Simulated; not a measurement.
## Geometry relaxation of AlRu

System: AlRu (2 atoms in the cell).
Method: DFT, PBE, plane waves, PAW.

The structure derives from a Materials Project entry.

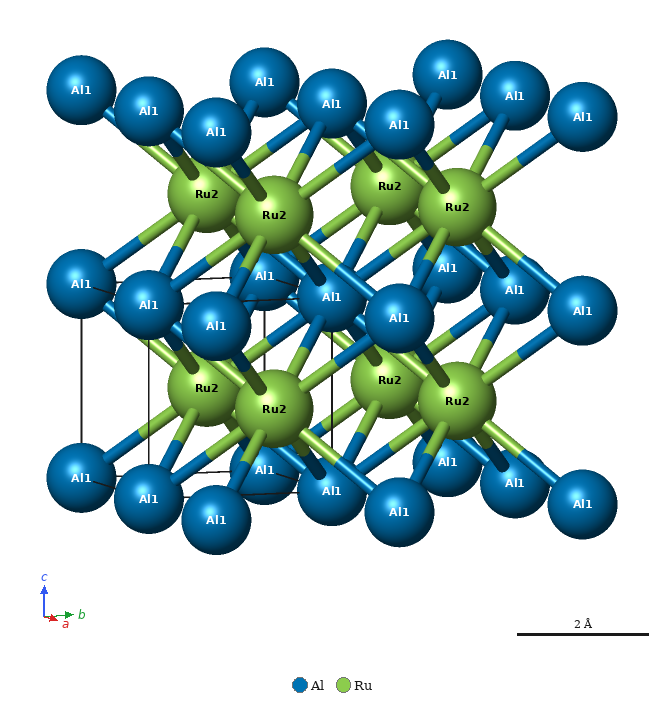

The starting structure (ball-and-stick view of the cell of the calculation, repeated 2 × 2 × 2, seen slightly off an axis; atoms are numbered from 1 in the order of the input). Near neighbours in the crystal (not all of them lie inside the picture): Al has 8 Ru at 2.58 Å; Ru has 8 Al at 2.58 Å.

Input:
```yaml
crystal:
  lattice:
    - [2.98249544, 0.0, 0.0]
    - [0.0, 2.98249544, 0.0]
    - [0.0, 0.0, 2.98249544]
  atoms:
    - { symbol: Al, position: [0.0, 0.0, 0.0] }
    - { symbol: Ru, position: [0.5, 0.5, 0.5] }
basis:
  ecutwfc: 420
kpoints:
  mp_grid: { grid: [14, 14, 14] }
hamiltonian:
  xc: pbe
scf:
  OCCUPATIONS: { method: gaussian, width: 0.1 }
  max_iter: 100
output:
  forces: true
  eigenvalues: true
  stress: true
relax:
  adjacent_minimum: "off"
  f_tol: 0.005
  max_steps: 80
  cell: { stress_tol: 0.05 }
```

Launch command:
```bash
dft run input.yaml --threads 1 --pin off --max-ram 2560MiB --backend cpu --events-out ev --progress --plain --runs-dir out
```

The program's output:
```
Error: YAML parse error: error: line 16 column 3: unknown field `OCCUPATIONS`, expected one of max_iter, algorithm, n_extra_bands, self_checks, convergence, lower_state_search, omitted_lower_state_checks, lower_solution_reach, mixing, occupations, eigensolver, initial_density, exx
  --> <input>:16:3
   |
14 |   xc: pbe
15 | scf:
16 |   OCCUPATIONS: { method: gaussian, width: 0.1 }
   |   ^ unknown field `OCCUPATIONS`, expected one of max_iter, algorithm, n_extra_bands, self_checks, convergence, lower_state_search, omitted_lower_state_checks, lower_solution_reach, mixing, occupations, eigensolver, initial_density, exx
17 |   max_iter: 100
18 | output:
   |
```

What the run reported:

```json
{"quantity": "outcome", "value": "refused by the program"}
{"quantity": "space group (tolerance 0.01 Å)", "value": "Pm-3m (221)"}
{"quantity": "hardware", "value": "1 thread of Intel Xeon (Sapphire Rapids), 32 GiB of memory available, shared host"}
```

A setting was made wrong on purpose: a misspelt key (`scf.occupations`). The program refused the input: “YAML parse error: error: line 16 column 3: unknown field `OCCUPATIONS`, expected one of max_iter, algorithm, n_extra_bands, self_checks, convergence, lower_state_search, omitted_lower_state_checks, lower_solution_reach, mixing, occupations, eigensolver, initial_density, exx --> <input>:16:3 | 14 | xc: pbe 15 | scf: 16 …”
